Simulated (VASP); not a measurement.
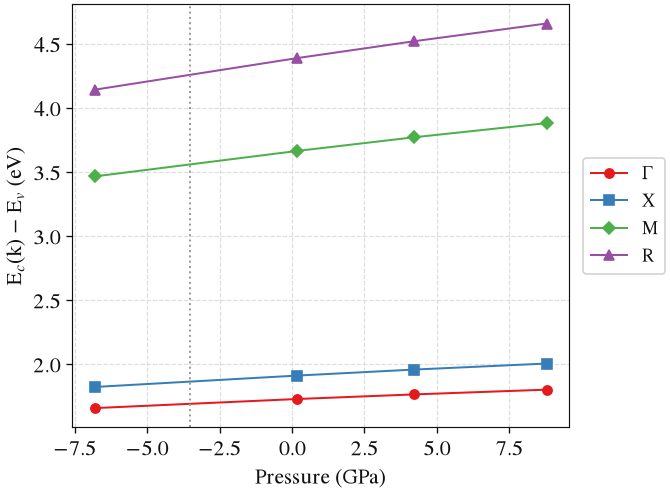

Lowest conduction level at each named k point, counted from the valence-band top at R. One run is left out (dotted line).

System: cubic perovskite-type BaTiO₃, space group Pm-3m (No. 221), 5 atoms in the cell. The cell is scaled uniformly. Method: LDA, VASP PAW LDA potentials, release 64 (Ba_sv, Ti_sv, O), no spin polarisation, no spin-orbit coupling, 6×6×6 k mesh, 520 eV cutoff, Gaussian smearing of 0.02 eV (VASP 6.6.1).

```csv
pressure,Γ (eV),X (eV),M (eV),R (eV),volume (Å³/atom)
−6.8 GPa,1.66,1.82,3.47,4.14,12.82
0.2 GPa,1.73,1.91,3.66,4.39,12.33
4.2 GPa,1.76,1.96,3.77,4.52,12.08
8.8 GPa,1.80,2.00,3.88,4.66,11.83
```

What does the missing run, at −3.5 GPa, give?

Answer. Fits through the other points give 1.69 eV at Γ, 1.86 eV at X, 3.56 eV at M and 4.26 eV at R (straight lines). The run itself gives 1.69, 1.87, 3.56 and 4.26 eV, within 0.01 eV of the estimates.

What are the pressure coefficients?

Answer. Straight lines through the points have slopes of +9 at Γ, +12 at X, +27 at M and +33 at R (meV per GPa).

LDA, GGA and most meta-GGA functionals understate gaps. BaTiO3 is cubic only at high temperature; at room temperature it is distorted. The lowest empty level at Γ is threefold here, not the s-like one.

Cost: 5 timed runs behind this (LDA equation of state; inputs of 5 atoms) took 10 to 11 s of wall time each (median 10 s), on 2 MPI ranks of AMD EPYC 9R45 (Zen 5). Launch command: `mpirun -np 2 vasp_std > vasp.out`. The hosts were shared, so the times are rough.
